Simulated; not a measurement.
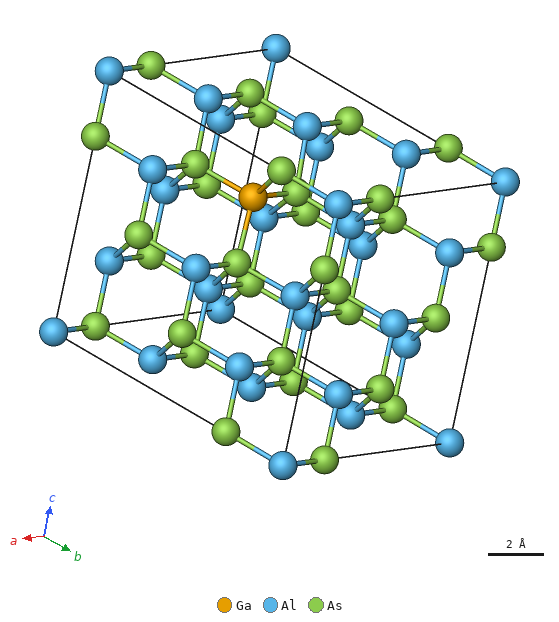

**Figure 1.** The structure as given in the input (ball-and-stick view of the cell of the calculation, seen at an oblique angle). An atom can appear more than once, as a periodic image. Near neighbours in the periodic cell (some may lie outside the picture): Ga has 4 As at 2.43 to 2.54 Å; Al has 4 As at 2.37 to 2.56 Å; As has 3 Al at 2.37 to 2.56 Å and 1 Ga at 2.43 to 2.54 Å; As has 4 Al at 2.48 Å.

## Geometry relaxation, with input and output: Al15GaAs16 (part 1 of 3)

System: Al15GaAs16 (defect cell, 32 atoms in the cell).
Method: DFT PBE, scalar-relativistic, plane waves, PAW, no spin polarisation.

The structure derives from a Materials Project entry. It belongs to a series of runs on one base structure; here: Ga on a Al site (a), charge +0, atoms relaxed at the host's cell.

### Output
```
Engine: dft, x86_64-unknown-linux-gnu
Pseudopotentials: kind: paw
Pseudopotential: Ga, paw, valence charge 13, recommended cutoff 420 eV (normal), Ga.paw
Pseudopotential: Al, paw, valence charge 3, recommended cutoff 420 eV (normal), Al.paw
Pseudopotential: As, paw, valence charge 15, recommended cutoff 420 eV (normal), As.paw
Functional definition: PBE
  parameter kappa = 0.804
  parameter beta = 0.06672455060314922
  exchange = pbe_x(kappa = kappa, mu = beta*pi^2/3)
  correlation = pbe_c(beta = beta)
Crystal: 32 atoms, lattice volume = 751.708 Å³
Basis set: ecut = 420 eV, 14771 PW (Γ), exchange–correlation on 144×144×144 points (8 copies of the dense FFT grid, shifted against one another)
Bands: 181, of which v1, the nominal top of the filled ones, is band 149 counted from 1 (148 counted from 0)
Symmetry: 1 space group operations
Space group: P1 (ITA 1), of the structure as read, at distance tolerance 9.1e-5 Å
k-points: 4 of 8 (time reversal used)
Non-local potential: Ga, projectors of the file, l = 0: 2, l = 1: 2, l = 2: 3, l = 3: 1
Non-local potential: Al, projectors of the file, l = 0: 2, l = 1: 2, l = 2: 1
Non-local potential: As, projectors of the file, l = 0: 2, l = 1: 2, l = 2: 3, l = 3: 1
PAW form: soft (Blöchl's): semilocal exchange-correlation on the pseudo side does not see the compensation charge
PAW one-centre angular grid: Ga, 590 points (default); XC on 64 Gauss nodes
PAW one-centre angular grid: Al, 110 points (default); XC on 64 Gauss nodes
PAW one-centre angular grid: As, 590 points (default); XC on 64 Gauss nodes
Initial density: superposition of atomic densities (neutral atoms: chi_scale 0, normalization atom), corrected by the library's trained network
Initial wavefunctions: pseudopotential atomic-orbital guess
Functional: x = pbe(κ = 0.804, μ = 0.2195149727645171), c = pbe(β = 0.06672455060314922)
SCF iter   1: F=—  HF=-89558.972894 eV  |F-HF|=—  |Δ(HF+E_count)|=         —  Δρ=1.74e-3  dr2=4.40e-2  ethr=1.77e-3  ⟨swp⟩=6.2  Hψ=2752  notcnv=0  defer=12
preconditioner: auto → Resta (q_TF=auto, 2.338 Å⁻¹)  ε∞=4.1  [insulator: Δε(μ)=2.158 eV  Ē_g=8.987 eV  σ=0.010 eV  W_gap=1.00  n_scr=176 (ndim 8)  ℏωp=15.9 eV  f_vac=0.012  D(μ)=0.00/eV (n_scr^D=0)  ε∞_Penn≈4.1]
SCF iter   2: F=—  HF=-89558.959911 eV  |F-HF|=—  |Δ(HF+E_count)|=   1.30e-2  Δρ=9.01e-4  dr2=1.18e-2  ethr=1.48e-5  ⟨swp⟩=2.0  Hψ=1140  notcnv=0  defer=100
SCF iter   3: F=—  HF=-89558.958431 eV  |F-HF|=—  |Δ(HF+E_count)|=   1.48e-3  Δρ=3.18e-4  dr2=7.81e-4  ethr=3.95e-6  ⟨swp⟩=2.0  Hψ=928  notcnv=0  defer=100
SCF iter   4: F=—  HF=-89558.958198 eV  |F-HF|=—  |Δ(HF+E_count)|=   2.33e-4  Δρ=1.33e-4  dr2=2.15e-4  ethr=2.62e-7  ⟨swp⟩=2.0  Hψ=1227  notcnv=0  defer=100
SCF iter   5: F=—  HF=-89558.958301 eV  |F-HF|=—  |Δ(HF+E_count)|=   1.04e-4  Δρ=4.43e-5  dr2=2.52e-5  ethr=7.21e-8  ⟨swp⟩=2.0  Hψ=900  notcnv=0  defer=100
SCF iter   6: F=-89558.958325 eV  HF=-89558.958333 eV  |F-HF|=7.75e-6  |Δ(HF+E_count)|=   3.15e-5  Δρ=1.82e-5  dr2=3.10e-6  ethr=5.24e-9  ⟨swp⟩=15.8  Hψ=7177  notcnv=0
SCF 1 converged in 6 iterations: F = -89558.958325 eV  dr2 = 3.10e-6
  greatest PAW one-centre occupation: 0.999 electrons in one spin orbital (limit 2), on the As atom at site 30 (counted from 0), in its partial waves of l = 2
relax step   1: F+E_penalty+E_count = -89558.95832511 eV  Δ(F+E_penalty+E_count) = +0.000e0 eV  max|allowed force component| = 1.053e0 eV/Å  Δτ_max = 0.0000 Å  (6 SCF iters, dr2 threshold 1.56e-5 eV, accepted)
Initial density: handed on by an earlier stage of this run
Initial wavefunctions: those handed on with the density
iter 1 solved again at ethr=1.38e-5 eV; its pass at ethr=3.10e-3 eV (dr2=4.11e-2 eV) is discarded
SCF iter   1: F=—  HF=-89559.070653 eV  |F-HF|=—  |Δ(HF+E_count)|=         —  Δρ=3.23e-3  dr2=4.25e-2  ethr=1.38e-5  ⟨swp⟩=2.0  Hψ=2167  notcnv=0  defer=100
preconditioner: auto → Resta (q_TF=auto, 2.338 Å⁻¹)  ε∞=4.1  [insulator: Δε(μ)=2.225 eV  Ē_g=9.006 eV  σ=0.010 eV  W_gap=1.00  n_scr=176 (ndim 8)  ℏωp=15.9 eV  f_vac=0.009  D(μ)=0.00/eV (n_scr^D=0)  ε∞_Penn≈4.1]
SCF iter   2: F=—  HF=-89559.064767 eV  |F-HF|=—  |Δ(HF+E_count)|=   5.89e-3  Δρ=1.66e-3  dr2=1.08e-2  ethr=1.38e-5  ⟨swp⟩=3.0  Hψ=948  notcnv=0  defer=100
SCF iter   3: F=—  HF=-89559.063951 eV  |F-HF|=—  |Δ(HF+E_count)|=   8.16e-4  Δρ=1.89e-4  dr2=2.62e-4  ethr=3.63e-6  ⟨swp⟩=2.0  Hψ=956  notcnv=0  defer=100
SCF iter   4: F=—  HF=-89559.063981 eV  |F-HF|=—  |Δ(HF+E_count)|=   2.98e-5  Δρ=9.03e-5  dr2=4.87e-5  ethr=2.33e-8  ⟨swp⟩=15.0  Hψ=6204  notcnv=0
SCF iter   5: F=-89559.063940 eV  HF=-89559.063941 eV  |F-HF|=5.71e-7  |Δ(HF+E_count)|=   3.99e-5  Δρ=2.75e-5  dr2=4.65e-6  ethr=1.63e-8  ⟨swp⟩=12.2  Hψ=7139  notcnv=0
SCF 2 converged in 5 iterations: F = -89559.063940 eV  dr2 = 4.65e-6
  greatest PAW one-centre occupation: 0.999 electrons in one spin orbital (limit 2), on the As atom at site 29 (counted from 0), in its partial waves of l = 2
relax step   2: F+E_penalty+E_count = -89559.06394026 eV  Δ(F+E_penalty+E_count) = -1.056e-1 eV  max|allowed force component| = 1.307e-1 eV/Å  Δτ_max = 0.1234 Å  (5 SCF iters, dr2 threshold 6.93e-5 eV, accepted)
SCF iter   1: F=—  HF=-89559.071579 eV  |F-HF|=—  |Δ(HF+E_count)|=         —  Δρ=7.31e-4  dr2=2.41e-3  ethr=1.54e-5  ⟨swp⟩=3.5  Hψ=1182  notcnv=0  defer=100
preconditioner: auto → Resta (q_TF=auto, 2.338 Å⁻¹)  ε∞=4.1  [insulator: Δε(μ)=2.230 eV  Ē_g=9.003 eV  σ=0.010 eV  W_gap=1.00  n_scr=176 (ndim 8)  ℏωp=15.9 eV  f_vac=0.009  D(μ)=0.00/eV (n_scr^D=0)  ε∞_Penn≈4.1]
SCF iter   2: F=—  HF=-89559.071368 eV  |F-HF|=—  |Δ(HF+E_count)|=   2.11e-4  Δρ=3.90e-4  dr2=7.04e-4  ethr=8.08e-7  ⟨swp⟩=2.0  Hψ=856  notcnv=0  defer=100
SCF iter   3: F=—  HF=-89559.071157 eV  |F-HF|=—  |Δ(HF+E_count)|=   2.11e-4  Δρ=5.09e-5  dr2=1.71e-5  ethr=2.36e-7  ⟨swp⟩=2.0  Hψ=900  notcnv=0  defer=100
SCF iter   4: F=—  HF=-89559.071156 eV  |F-HF|=—  |Δ(HF+E_count)|=   1.29e-6  Δρ=2.61e-5  dr2=4.35e-6  ethr=5.72e-9  ⟨swp⟩=2.0  Hψ=1220  notcnv=0  defer=100
SCF iter   5: F=-89559.071154 eV  HF=-89559.071154 eV  |F-HF|=4.56e-7  |Δ(HF+E_count)|=   1.93e-6  Δρ=8.85e-6  dr2=7.39e-7  ethr=3.58e-10  ⟨swp⟩=13.2  Hψ=5257  notcnv=0
SCF 3 converged in 5 iterations: F = -89559.071154 eV  dr2 = 7.39e-7
relax step   3: F+E_penalty+E_count = -89559.07115379 eV  Δ(F+E_penalty+E_count) = -7.214e-3 eV  max|allowed force component| = 2.344e-3 eV/Å  Δτ_max = 0.0300 Å  (5 SCF iters, dr2 threshold 1.07e-6 eV, accepted)
iter 1 solved again at ethr=2.48e-10 eV; its pass at ethr=3.10e-3 eV (dr2=7.39e-7 eV) is discarded
SCF iter   1: F=—  HF=-89559.071254 eV  |F-HF|=—  |Δ(HF+E_count)|=         —  Δρ=8.86e-6  dr2=7.39e-7  ethr=2.48e-10  ⟨swp⟩=1.0  Hψ=1704  notcnv=0
preconditioner: auto → Resta (q_TF=auto, 2.338 Å⁻¹)  ε∞=4.1  [insulator: Δε(μ)=2.230 eV  Ē_g=9.001 eV  σ=0.010 eV  W_gap=1.00  n_scr=176 (ndim 8)  ℏωp=15.9 eV  f_vac=0.009  D(μ)=0.00/eV (n_scr^D=0)  ε∞_Penn≈4.1]
SCF iter   2: F=—  HF=-89559.071154 eV  |F-HF|=—  |Δ(HF+E_count)|=   9.96e-5  Δρ=5.02e-6  dr2=2.25e-7  ethr=2.48e-10  ⟨swp⟩=2.0  Hψ=1220  notcnv=0
SCF iter   3: F=-89559.071154 eV  HF=-89559.071154 eV  |F-HF|=7.41e-8  |Δ(HF+E_count)|=   9.17e-8  Δρ=3.15e-6  dr2=9.43e-8  ethr=3.36e-11  ⟨swp⟩=7.0  Hψ=3592  notcnv=0
SCF 4 converged in 3 iterations: F = -89559.071154 eV  dr2 = 9.43e-8
relax step   4: F+E_penalty+E_count = -89559.07115434 eV  Δ(F+E_penalty+E_count) = -5.446e-7 eV  max|allowed force component| = 2.328e-3 eV/Å  Δτ_max = 0.0000 Å  (3 SCF iters, accepted)
```

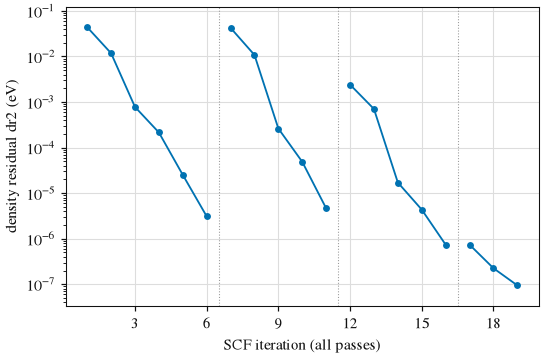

**Figure 2.** Convergence of the self-consistent field: density residual dr2 against the SCF iteration. The dotted lines part the SCF passes of the relaxation: geometry steps, rejected trials and re-solves on a re-selected basis. The passes take 6, 5, 5 and 3 iterations.

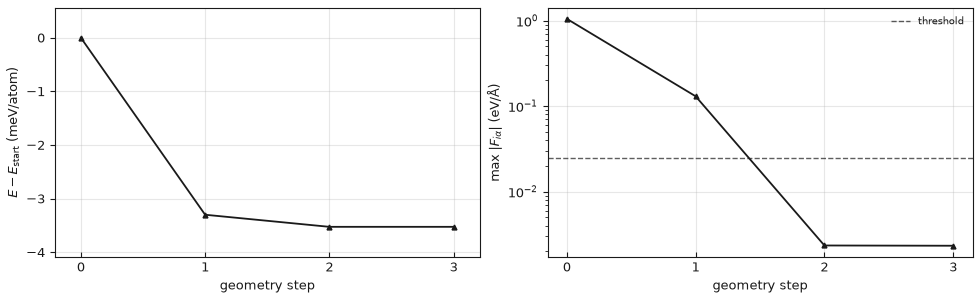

**Figure 3.** Progress of the relaxation, step by step (the first geometry is step 0 here and step 1 in the log).

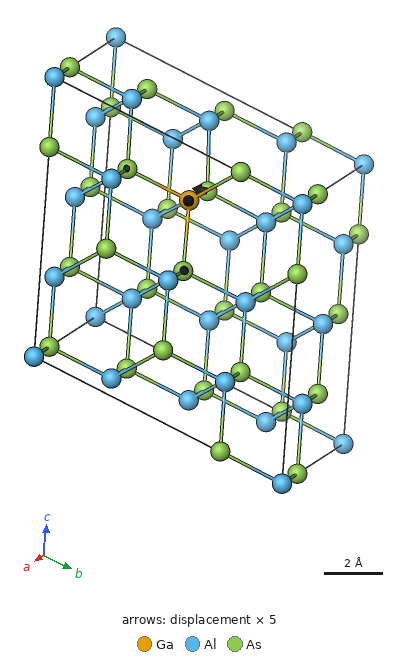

**Figure 4.** The starting structure with the displacements as black arrows, magnified 5 times (ball-and-stick view of the cell of the calculation, seen slightly off an axis). After 3 geometry steps the energy has fallen by 3.5 meV per atom. The largest force component goes from 1.1 to 0.0023 eV/Å. The atom that moves furthest is As31 (0.11 Å). Largest moves by element: As 0.11 Å, Ga 0.08 Å, Al 0.01 Å. The lattice vectors keep their values. Distances before and after: Al11–As31 2.370 → 2.479 Å, Al15–As31 2.555 → 2.479 Å, Ga1–As31 2.432 → 2.489 Å, Al2–As32 2.428 → 2.479 Å. Among the angles that change: As30–Ga1–As31 113.2° → 109.5°, Ga1–As31–Al15 106.0° → 109.3°, Al7–As31–Al11 112.8° → 109.7°. (Atoms are counted from 1 in the order of the input.)

```
SCF converged after 3 iterations
Free energy (F): -89559.071154 eV
Harris-Foulkes:  -89559.071154 eV  (|F-HF|=7.41e-8)
Internal energy: -89559.071154 eV  (E = F + TS)
E sigma→0 (E₀):  -89559.071154 eV
Fermi energy:    6.762528 eV
--- Per-component energies (eV) ---
  E_band       = -4424.278229
  E_kinetic    = 2105.326077
  E_local      = -36746.243447  (includes V_loc(G=0)·N_el)
  E_nonlocal   = -10146.109547
  E_hartree    = 19442.050956
  E_xc         = -1927.553363
  E_vxc        = -1754.335098  (∫ρ·V_xc dr)
  E_paw        = -38370.349208  (= ΣΔE_a)
  E_vpaw       = 3232.980642  (= ΣTr[D̂ρ^β])
  E_aug_tail   = -0.000006  (compensation charges beyond the density's cutoff)
  E_ewald      = -23916.192617
  E_smearing   = -0.000000  (= −TS)
  E_closure    = 0.000000  (closes the sum)
  Σ components = -89559.071154   (vs F -89559.071154, Δ=0.00e0)
--- Forces (eV/Å), atoms counted from 1 ---
  atom   1  Ga     0.00037692     0.00034932     0.00216006
  atom   2  Al    -0.00087799    -0.00231559     0.00079044
  atom   3  Al    -0.00075562    -0.00033195    -0.00047211
  atom   4  Al    -0.00034823    -0.00134948     0.00083040
  atom   5  Al     0.00006888     0.00057869    -0.00056853
  atom   6  Al    -0.00130953     0.00051857     0.00008858
  atom   7  Al     0.00077766    -0.00077183     0.00011639
  atom   8  Al     0.00003241     0.00150172    -0.00180440
  atom   9  Al     0.00035026    -0.00232915     0.00015060
  atom  10  Al     0.00043959    -0.00123625     0.00044532
  atom  11  Al     0.00141503     0.00169536    -0.00047588
  atom  12  Al    -0.00053194     0.00028031    -0.00019532
  atom  13  Al     0.00101189     0.00139158    -0.00172610
  atom  14  Al    -0.00051649    -0.00012064     0.00156709
  atom  15  Al    -0.00161880     0.00183663     0.00077304
  atom  16  Al     0.00029225     0.00019856    -0.00068606
  atom  17  As     0.00080848     0.00076864    -0.00040343
  atom  18  As     0.00103062     0.00099630     0.00094428
  atom  19  As    -0.00068490    -0.00067561     0.00114226
  atom  20  As     0.00113207     0.00090323    -0.00052370
  atom  21  As     0.00079225    -0.00114731    -0.00011496
  atom  22  As     0.00020528    -0.00084811    -0.00048838
  atom  23  As     0.00049137    -0.00069418    -0.00119216
  atom  24  As    -0.00051163    -0.00066654    -0.00019054
  atom  25  As     0.00017853    -0.00026195    -0.00153455
  atom  26  As    -0.00053217    -0.00067611    -0.00039100
  atom  27  As    -0.00028796     0.00110888    -0.00053440
  atom  28  As    -0.00062529     0.00146500    -0.00008839
  atom  29  As    -0.00015338    -0.00003347    -0.00031581
  atom  30  As     0.00048376     0.00014599     0.00074251
  atom  31  As    -0.00006654     0.00025798     0.00117038
  atom  32  As    -0.00107682    -0.00057530     0.00071347
  max |Σ_I F_I| component: 7.09e-5 eV/Å
--- Band table (eV) ---
  k-point 0: bands = ["-28.3828", "-28.3822", "-28.3822", "-28.3821", "-28.3720", "-28.3720", "-28.3719", "-28.3718", "-28.3718", "-28.3714", "-28.3713", "-28.3713", "-28.3537", "-28.3537", "-28.3536", "-28.3536", "-28.3535", "-28.3535", "-28.3534", "-28.3534", "-28.3087", "-28.3087", "-28.3086", "-28.3085", "-28.3084", "-28.3084", "-28.3084", "-28.3083", "-28.3083", "-28.3082", "-28.3082", "-28.3081", "-28.3081", "-28.3081", "-28.3081", "-28.3080", "-28.3079", "-28.3079", "-28.3077", "-28.3076",
      "-28.3076", "-28.3076", "-28.3075", "-28.3075", "-28.3074", "-28.3074", "-28.3074", "-28.3074", "-28.3073", "-28.3073", "-28.3073", "-28.3073", "-28.3072", "-28.3072", "-28.3071", "-28.3070", "-28.2993", "-28.2993", "-28.2992", "-28.2992", "-28.2992", "-28.2992", "-28.2991", "-28.2991", "-28.2991", "-28.2990", "-28.2990", "-28.2990", "-28.2989", "-28.2989", "-28.2989", "-28.2987", "-28.2987", "-28.2987", "-28.2987", "-28.2986", "-28.2986", "-28.2986", "-28.2986", "-28.2985",
      "-8.2698", "-8.2698", "-8.2697", "-8.2009", "-8.2008", "-5.1251", "-5.0573", "-5.0572", "-5.0572", "-4.1133", "-4.0552", "-4.0551", "-4.0550", "-4.0550", "-4.0549", "-4.0548", "-4.0544", "-4.0544", "-4.0175", "-4.0173", "-4.0170", "0.5231", "1.1329", "1.1331", "1.1332", "1.1347", "1.1349", "1.1352", "1.1398", "1.1400", "1.1460", "1.1462", "1.1465", "2.6573", "2.7590", "2.7592", "2.7592", "3.3724", "3.4357", "3.4358",
      "3.4361", "3.4426", "3.4426", "3.4428", "3.4484", "3.4485", "3.4486", "3.4651", "3.4651", "4.5056", "4.5057", "4.5059", "4.5097", "4.5135", "4.5136", "4.5137", "4.5187", "4.5188", "4.5300", "4.5301", "4.5302", "5.5987", "5.5990", "5.5990", "5.6041", "5.6043", "5.6475", "5.6476", "5.6477", "8.1369", "8.5384", "8.5385", "8.5386", "8.5892", "8.6257", "8.6259", "8.6261", "8.6276", "8.6276", "8.6279",
      "8.6892", "8.6893", "8.6976", "8.6978", "8.6982", "10.8319", "10.9164", "10.9165", "10.9167", "10.9192", "10.9193", "10.9194", "10.9443", "10.9444", "11.1319", "11.1325", "11.1329", "11.1469", "11.1473", "11.1476", "11.1925"]
  k-point 1: bands = ["-28.3828", "-28.3822", "-28.3822", "-28.3821", "-28.3720", "-28.3720", "-28.3719", "-28.3718", "-28.3718", "-28.3714", "-28.3713", "-28.3713", "-28.3537", "-28.3537", "-28.3536", "-28.3536", "-28.3535", "-28.3535", "-28.3534", "-28.3534", "-28.3089", "-28.3087", "-28.3085", "-28.3085", "-28.3085", "-28.3084", "-28.3084", "-28.3083", "-28.3082", "-28.3082", "-28.3081", "-28.3080", "-28.3080", "-28.3079", "-28.3079", "-28.3079", "-28.3079", "-28.3078", "-28.3078", "-28.3078",
      "-28.3077", "-28.3077", "-28.3077", "-28.3077", "-28.3076", "-28.3076", "-28.3075", "-28.3074", "-28.3074", "-28.3073", "-28.3072", "-28.3072", "-28.3072", "-28.3071", "-28.3070", "-28.3070", "-28.2993", "-28.2993", "-28.2993", "-28.2992", "-28.2992", "-28.2992", "-28.2991", "-28.2990", "-28.2990", "-28.2990", "-28.2990", "-28.2989", "-28.2989", "-28.2989", "-28.2988", "-28.2988", "-28.2988", "-28.2988", "-28.2987", "-28.2987", "-28.2987", "-28.2985", "-28.2985", "-28.2985",
      "-8.2698", "-8.2698", "-8.2697", "-8.2009", "-8.2008", "-5.4338", "-4.7753", "-4.7247", "-4.7183", "-4.7182", "-4.3416", "-4.3001", "-4.2987", "-4.2986", "-4.1531", "-3.9202", "-3.9095", "-3.9091", "-3.9091", "-3.7319", "-3.7318", "0.4723", "0.9048", "0.9562", "1.0321", "1.0342", "1.0343", "1.1095", "1.1805", "1.1825", "1.1828", "1.4018", "2.2630", "2.3570", "2.3747", "2.3750", "2.8569", "2.8570", "2.8619", "2.8634",
      "3.4776", "3.4909", "3.6330", "3.6331", "4.1676", "4.1827", "4.1828", "4.1925", "4.2032", "4.2034", "4.2544", "4.2598", "4.2599", "4.2629", "4.2799", "4.2936", "4.2938", "4.2963", "4.6671", "5.1254", "5.1257", "5.1290", "5.1535", "5.2256", "5.2448", "5.2482", "5.2483", "5.6078", "5.6079", "7.8774", "8.5792", "8.6158", "8.6160", "8.8222", "8.9780", "8.9781", "8.9955", "9.2378", "9.3976", "9.4579",
      "9.5784", "9.6276", "9.6445", "9.6448", "9.6762", "9.6897", "9.7381", "9.7502", "9.7507", "10.0939", "10.1688", "10.1690", "10.1834", "10.6577", "10.6676", "10.6678", "10.7164", "11.0800", "11.0801", "11.1615", "11.1726"]
```

Timing: the PBE relaxation behind this (32 atoms in its input) took 78 s of wall time on 4 threads of Intel Xeon Platinum 8259CL (Skylake/Cascade Lake), with a peak memory of 2.7 GiB. Command: `dft run input.yaml --threads 4 --pin off --max-ram 10240MiB --backend cpu --events-out ev --progress --plain --runs-dir out`. The machine was shared, so the time is rough. The program was a development build.
